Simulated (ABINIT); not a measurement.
## Phonon calculation of Hf (part 2 of 2)

Hf (2 atoms in the cell); Kohn-Sham DFT of a periodic cell, LDA, JTH PAW LDA v2.0, no spin polarisation (ABINIT 10.8.3); cutoff 462.59 eV, 12×12×6 k-mesh, fermi-dirac of 0.1 eV. The structure derives from an entry of the Crystallography Open Database.

Geometry of the input (Å; fractional positions):
```
3.1224  0.0000  0.0000
-1.5612  2.7041  0.0000
0.0000  0.0000  4.9357
Hf 0.6667  0.3333  0.7500
Hf 0.3333  0.6667  0.2500
```

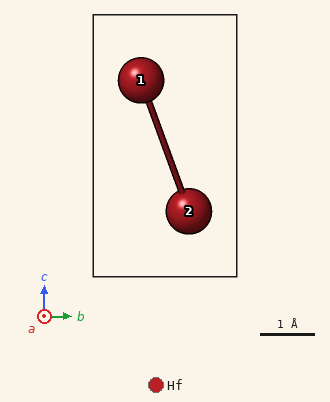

The structure as given in the input (ball-and-stick view of the cell of the calculation, along the a axis; atoms are numbered from 1 in the order of the input). An atom can appear more than once, as a periodic image.

**Output, continued**
```
--- !EnergyTerms
iteration_state     : {dtset: 1, }
comment             : Components of total free energy in Hartree
kinetic             :  1.09092311730000E+01
hartree             :  1.18797223287288E+01
xc                  : -1.79563878096045E+01
Ewald energy        : -7.99666135550504E+01
psp_core            :  1.56045861965684E+01
local_psp           : -1.23607981929556E+00
PAW spherical_terms : -3.97944466539112E+01
internal            : -1.00559988139564E+02
'-kT*entropy'       : -2.09353087720666E-03
total_energy        : -1.00562081670442E+02
total_energy_eV     : -2.73643364603427E+03
...

--- !EnergyTermsDC
iteration_state     : {dtset: 1, }
comment             : '"Double-counting" decomposition of free energy'
band_energy         : -2.45943183241424E+01
Ewald energy        : -7.99666135550504E+01
psp_core            :  1.56045861965684E+01
xc_dc               : -2.18315647842565E+01
PAW spherical_terms :  1.02279223523387E+01
internal            : -1.00559988114542E+02
'-kT*entropy'       : -2.09353087720666E-03
total_energy_dc     : -1.00562081645419E+02
total_energy_dc_eV  : -2.73643364535338E+03
...

--- !EnergyTermsWithPAWCore
iteration_state     : {dtset: 1, }
comment             : 'Components of total free energy, including PAW core contributions'
Total energy        : -3.01389993542428E+04
Total energy DC     : -3.01389993542178E+04
Total energy (eV)   : -8.20123952495674E+05
Total energy DC (eV): -8.20123952494993E+05
...

 Cartesian components of stress tensor (hartree/bohr^3)
  sigma(1 1)=  3.98875745E-06  sigma(3 2)=  0.00000000E+00
  sigma(2 2)=  3.98871700E-06  sigma(3 1)=  0.00000000E+00
  sigma(3 3)= -1.11717136E-05  sigma(2 1)=  0.00000000E+00

-Cartesian components of stress tensor (GPa)         [Pressure=  3.1326E-02 GPa]
- sigma(1 1)=  1.17353296E-01  sigma(3 2)=  0.00000000E+00
- sigma(2 2)=  1.17352106E-01  sigma(3 1)=  0.00000000E+00
- sigma(3 3)= -3.28683161E-01  sigma(2 1)=  0.00000000E+00

================================================================================
== DATASET  2 ==================================================================

--- !DatasetInfo
iteration_state: {dtset: 2, }
dimensions: {natom: 2, nkpt: 436, mband: 20, nsppol: 1, nspinor: 1, nspden: 1, mpw: 971, }
cutoff_energies: {ecut:  17.0, pawecutdg:  34.0, }
electrons: {nelect:   2.40000000E+01, charge:   0.00000000E+00, occopt:   3.00000000E+00, tsmear:   3.67493222E-03, }
meta: {optdriver: 1, rfphon: 1, }
...

 mkfilename : getwfk/=0, take file _WFK from output of DATASET   1.

 Exchange-correlation functional for the present dataset will be:
  LDA: Perdew-Wang 92 LSD fit to Ceperley-Alder data - ixc=7
  J.P.Perdew and Y.Wang, PRB 45, 13244 (1992)

 Real(R)+Recip(G) space primitive vectors, cartesian coordinates (Bohr,Bohr^-1):
 R(1)=  5.9004586  0.0000000  0.0000000  G(1)=  0.1694784  0.0978484  0.0000000
 R(2)= -2.9502293  5.1099470  0.0000000  G(2)=  0.0000000  0.1956967  0.0000000
 R(3)=  0.0000000  0.0000000  9.3272014  G(3)=  0.0000000  0.0000000  0.1072133
 Unit cell volume ucvol=  2.8122474E+02 bohr^3
 Angles (23,13,12)=  9.00000000E+01  9.00000000E+01  1.20000000E+02 degrees
 setup1 : take into account q-point for computing boxcut.

 Coarse grid specifications (used for wave-functions):

 getcut: wavevector=  0.0000  0.0000  0.0000  ngfft=  24  24  36
         ecut(hartree)=     17.000   => boxcut(ratio)=   2.07951

 Fine grid specifications (used for densities):

 getcut: wavevector=  0.0000  0.0000  0.0000  ngfft=  32  32  50
         ecut(hartree)=     34.000   => boxcut(ratio)=   2.04227
--------------------------------------------------------------------------------

 ==>  initialize data related to q vector <==

 The list of irreducible perturbations for this q vector is:
    1)    idir= 1    ipert=   1
    2)    idir= 3    ipert=   1

================================================================================

 The perturbation idir=   2  ipert=   1 is
 symmetric of a previously calculated perturbation.
 So, its SCF calculation is not needed.

 The perturbation idir=   1  ipert=   2 is
 symmetric of a previously calculated perturbation.
 So, its SCF calculation is not needed.

 The perturbation idir=   2  ipert=   2 is
 symmetric of a previously calculated perturbation.
 So, its SCF calculation is not needed.

 The perturbation idir=   3  ipert=   2 is
 symmetric of a previously calculated perturbation.
 So, its SCF calculation is not needed.

--------------------------------------------------------------------------------
 Perturbation wavevector (in red.coord.)   0.000000  0.000000  0.000000
 Perturbation : displacement of atom   1   along direction   1
 Found     2 symmetries that leave the perturbation invariant.
 symkpt : the number of k-points, thanks to the symmetries,
 is reduced to   296 .

--------------------------------------------------------------------------------

--------------------------------------------------------------------------------

 dfpt_looppert : total number of electrons, from k and k+q
  fully or partially occupied states are    2.400000E+01 and    2.400000E+01.
 Initialisation of the first-order wave-functions :
  ireadwf=   0

--- !BeginCycle
iteration_state: {dtset: 2, }
solver: {iscf: 7, nstep: 80, nline: 4, wfoptalg: 10, }
tolerances: {tolvrs: 1.00E-08, }
...

     iter   2DEtotal(Ha)        deltaE(Ha) residm    vres2
-ETOT  1   246.57690878005      2.520E+02 8.797E+00 5.914E+05
 ETOT  2   7.1493738954815     -2.394E+02 6.234E-01 2.291E+04
 ETOT  3  0.96114592306785     -6.188E+00 8.210E-02 1.361E+03
 ETOT  4  0.58231460710249     -3.788E-01 2.397E-02 2.589E+01
 ETOT  5  0.57366578273377     -8.649E-03 4.821E-04 3.178E-02
 ETOT  6  0.57361068873735     -5.509E-05 4.164E-05 6.345E-03
 ETOT  7  0.57360242686019     -8.262E-06 1.454E-06 1.374E-03
 ETOT  8  0.57360127803196     -1.149E-06 2.076E-07 1.098E-05
 ETOT  9  0.57360127295465     -5.077E-09 1.267E-08 1.459E-06
 ETOT 10  0.57360127181670     -1.138E-09 1.473E-09 5.702E-08
 ETOT 11  0.57360127179629     -2.041E-11 1.072E-10 2.314E-09

 At SCF step   11       vres2   =  2.31E-09 < tolvrs=  1.00E-08 =>converged.
================================================================================

 ----iterations are completed or convergence reached----

 Mean square residual over all n,k,spin=   32.305E-14; max=  10.718E-11

 2DEtotal=    0.5736012718E+00 Ha. Also 2DEtotal=    0.156084857580E+02 eV
    (2DErelax=    5.9550761749E+00 Ha. 2DEnonrelax=   -5.3814749031E+00 Ha)
    (  non-var. 2DEtotal :    5.7380377838E-01 Ha)

--------------------------------------------------------------------------------
 Perturbation wavevector (in red.coord.)   0.000000  0.000000  0.000000
 Perturbation : displacement of atom   1   along direction   3
 Found     6 symmetries that leave the perturbation invariant.
 symkpt : the number of k-points, thanks to the symmetries,
 is reduced to   100 .

--------------------------------------------------------------------------------

--------------------------------------------------------------------------------

 dfpt_looppert : total number of electrons, from k and k+q
  fully or partially occupied states are    2.400000E+01 and    2.400000E+01.
 Initialisation of the first-order wave-functions :
  ireadwf=   0

--- !BeginCycle
iteration_state: {dtset: 2, }
solver: {iscf: 7, nstep: 80, nline: 4, wfoptalg: 10, }
tolerances: {tolvrs: 1.00E-08, }
...

     iter   2DEtotal(Ha)        deltaE(Ha) residm    vres2
-ETOT  1   7225.8892951065      7.110E+03 6.206E+00 4.186E+07
 ETOT  2   44.031762468005     -7.182E+03 2.879E+00 1.744E+05
 ETOT  3   3.8205905994292     -4.021E+01 2.642E-01 9.037E+03
 ETOT  4   2.1040537770619     -1.717E+00 2.513E-02 1.589E+02
 ETOT  5   2.0582967608580     -4.576E-02 6.656E-03 2.060E+00
 ETOT  6   2.0577518000128     -5.450E-04 8.446E-05 2.427E-01
 ETOT  7   2.0577051800262     -4.662E-05 2.548E-05 8.344E-03
 ETOT  8   2.0577057715863      5.916E-07 7.426E-07 1.956E-03
 ETOT  9   2.0577045616045     -1.210E-06 1.743E-07 2.932E-06
 ETOT 10   2.0577044164897     -1.451E-07 6.944E-09 1.273E-06
 ETOT 11   2.0577044168122      3.225E-10 1.613E-09 2.924E-08
 ETOT 12   2.0577044184725      1.660E-09 7.682E-11 1.271E-10

 At SCF step   12       vres2   =  1.27E-10 < tolvrs=  1.00E-08 =>converged.
================================================================================

 ----iterations are completed or convergence reached----

 Mean square residual over all n,k,spin=   22.127E-14; max=  76.823E-12

 2DEtotal=    0.2057704418E+01 Ha. Also 2DEtotal=    0.559929897111E+02 eV
    (2DErelax=   -1.1397178537E+02 Ha. 2DEnonrelax=    1.1602948979E+02 Ha)
    (  non-var. 2DEtotal :    3.1516109593E+00 Ha)

================================================================================

 ---- first-order wavefunction calculations are completed ----

 ==> Compute Derivative Database <==

  Dynamical matrix, in cartesian coordinates,
   if specified in the inputs, asr has been imposed
     j1       j2             matrix element
  dir pert dir pert     real part    imaginary part

   1    1   1    1         0.0165940982         0.0000000000
   1    1   1    2        -0.0165940982        -0.0000000000

   2    1   2    1         0.0165940986         0.0000000000
   2    1   2    2        -0.0165940986        -0.0000000000

   3    1   3    1         0.0443564384        -0.0000000000
   3    1   3    2        -0.0443564384         0.0000000000

   1    2   1    1        -0.0165940982         0.0000000000
   1    2   1    2         0.0165940982        -0.0000000000

   2    2   2    1        -0.0165940986         0.0000000000
   2    2   2    2         0.0165940986        -0.0000000000

   3    2   3    1        -0.0443564384        -0.0000000000
   3    2   3    2         0.0443564384         0.0000000000

  Phonon wavevector (reduced coordinates) :  0.00000  0.00000  0.00000
 Phonon energies in Hartree :
   0.000000E+00  0.000000E+00  0.000000E+00  3.193779E-04  3.193779E-04
   5.221633E-04
 Phonon frequencies in cm-1    :
   0.000000E+00  0.000000E+00  0.000000E+00  7.009534E+01  7.009534E+01
   1.146016E+02

== END DATASET(S) ==============================================================
================================================================================

 -outvars: echo values of variables after computation  --------
            acell      1.0000000000E+00  1.0000000000E+00  1.0000000000E+00 Bohr
           etotal1    -1.0056208165E+02
           etotal2     2.0577044185E+00
            fcart1     1.0952281821E-27  6.3233028551E-28 -0.0000000000E+00
                      -1.0952281821E-27 -6.3233028551E-28 -0.0000000000E+00
            fcart2     0.0000000000E+00  0.0000000000E+00  0.0000000000E+00
                       0.0000000000E+00  0.0000000000E+00  0.0000000000E+00
            rprim      5.9004585906E+00  0.0000000000E+00  0.0000000000E+00
                      -2.9502292953E+00  5.1099470353E+00  0.0000000000E+00
                       0.0000000000E+00  0.0000000000E+00  9.3272013577E+00
           strten1     3.9887574514E-06  3.9887170043E-06 -1.1171713583E-05
                       0.0000000000E+00  0.0000000000E+00  0.0000000000E+00
           strten2     0.0000000000E+00  0.0000000000E+00  0.0000000000E+00
                       0.0000000000E+00  0.0000000000E+00  0.0000000000E+00
           xangst      1.5611941090E+00  9.0135583939E-01  3.7018067975E+00
                       2.0558174911E-17  1.8027116788E+00  1.2339355992E+00
             xred      6.6666666667E-01  3.3333333333E-01  7.5000000000E-01
                       3.3333333333E-01  6.6666666667E-01  2.5000000000E-01
 Calculation completed.
```

**File anaddb.abo**
```
.Version 10.8.3 of ANADDB
================================================================================

 -outvars_anaddb: echo values of input variables ----------------------

 Miscellaneous information :
       eivec         1
         asr         1
      chneut         0
 First list of wavevector (reduced coord.) :
       nph1l         1
       qph1l
                     0.00000000E+00  0.00000000E+00  0.00000000E+00    1.000E+00

================================================================================

 read the DDB information and perform some checks

  ==== Info on the Cryst% object ====
 Real(R)+Recip(G) space primitive vectors, cartesian coordinates (Bohr,Bohr^-1):
 R(1)=  5.9004586  0.0000000  0.0000000  G(1)=  0.1694784  0.0978484  0.0000000
 R(2)= -2.9502293  5.1099470  0.0000000  G(2)=  0.0000000  0.1956967  0.0000000
 R(3)=  0.0000000  0.0000000  9.3272014  G(3)=  0.0000000  0.0000000  0.1072133
 Unit cell volume ucvol=  2.8122474E+02 bohr^3
 Angles (23,13,12)=  9.00000000E+01  9.00000000E+01  1.20000000E+02 degrees
 Time-reversal symmetry is present
 Reduced atomic positions [iatom, xred, symbol]:
    1)    0.6666667  0.3333333  0.7500000  Hf
    2)    0.3333333  0.6666667  0.2500000  Hf

 DDB file with 3 blocks has been read.

================================================================================

 Treat the first list of vectors

  Phonon wavevector (reduced coordinates) :  0.00000  0.00000  0.00000
 Phonon energies in Hartree :
   0.000000E+00  0.000000E+00  0.000000E+00  3.193779E-04  3.193779E-04
   5.221633E-04
 Phonon frequencies in cm-1    :
   0.000000E+00  0.000000E+00  0.000000E+00  7.009534E+01  7.009534E+01
   1.146016E+02

 Eigendisplacements
 (will be given, for each mode : in cartesian coordinates
   for each atom the real part of the displacement vector,
   then the imaginary part of the displacement vector - absolute values smaller than 1.0d-7 are set to zero)
  Mode number    1   Energy    0.000000E+00
 Attention : low frequency mode.
   (Could be unstable or acoustic mode)
   1  0.00000000E+00  0.00000000E+00 -1.23964692E-03
      0.00000000E+00  0.00000000E+00  0.00000000E+00
   2  0.00000000E+00  0.00000000E+00 -1.23964692E-03
      0.00000000E+00  0.00000000E+00  0.00000000E+00
  Mode number    2   Energy    0.000000E+00
 Attention : low frequency mode.
   (Could be unstable or acoustic mode)
   1  0.00000000E+00 -1.23964692E-03  0.00000000E+00
      0.00000000E+00  0.00000000E+00  0.00000000E+00
   2  0.00000000E+00 -1.23964692E-03  0.00000000E+00
      0.00000000E+00  0.00000000E+00  0.00000000E+00
  Mode number    3   Energy    0.000000E+00
 Attention : low frequency mode.
   (Could be unstable or acoustic mode)
   1  1.23964692E-03  0.00000000E+00  0.00000000E+00
      0.00000000E+00  0.00000000E+00  0.00000000E+00
   2  1.23964692E-03  0.00000000E+00  0.00000000E+00
      0.00000000E+00  0.00000000E+00  0.00000000E+00
  Mode number    4   Energy    3.193779E-04
   1  0.00000000E+00  1.23964692E-03  0.00000000E+00
      0.00000000E+00  0.00000000E+00  0.00000000E+00
   2  0.00000000E+00 -1.23964692E-03  0.00000000E+00
      0.00000000E+00  0.00000000E+00  0.00000000E+00
  Mode number    5   Energy    3.193779E-04
   1  1.23964692E-03  0.00000000E+00  0.00000000E+00
      0.00000000E+00  0.00000000E+00  0.00000000E+00
   2 -1.23964692E-03  0.00000000E+00  0.00000000E+00
      0.00000000E+00  0.00000000E+00  0.00000000E+00
  Mode number    6   Energy    5.221633E-04
   1  0.00000000E+00  0.00000000E+00  1.23964692E-03
      0.00000000E+00  0.00000000E+00  0.00000000E+00
   2  0.00000000E+00  0.00000000E+00 -1.23964692E-03
      0.00000000E+00  0.00000000E+00  0.00000000E+00

 Analysis of degeneracies and characters (maximum tolerance=1.00E-06 a.u.)
 For each vibration mode, or group of modes if degenerate,
 the characters are given for each symmetry operation (see the list in the log file).
 Symmetry characters of vibration mode #   1
       degenerate with vibration modes #   2 to    3
  3.0 -3.0  1.0 -1.0  2.0 -2.0  1.0 -1.0 -0.0  0.0  1.0 -1.0 -1.0  1.0  1.0 -1.0
 -0.0  0.0  1.0 -1.0  2.0 -2.0  1.0 -1.0
 Symmetry characters of vibration mode #   4
        degenerate with vibration mode #   5
  2.0  2.0  0.0  0.0 -1.0 -1.0 -0.0 -0.0 -1.0 -1.0 -0.0 -0.0  2.0  2.0  0.0  0.0
 -1.0 -1.0 -0.0 -0.0 -1.0 -1.0 -0.0 -0.0
 Symmetry characters of vibration mode #   6
  1.0  1.0 -1.0 -1.0 -1.0 -1.0  1.0  1.0  1.0  1.0 -1.0 -1.0 -1.0 -1.0  1.0  1.0
  1.0  1.0 -1.0 -1.0 -1.0 -1.0  1.0  1.0

================================================================================

 anaddb : the run completed successfully.
```
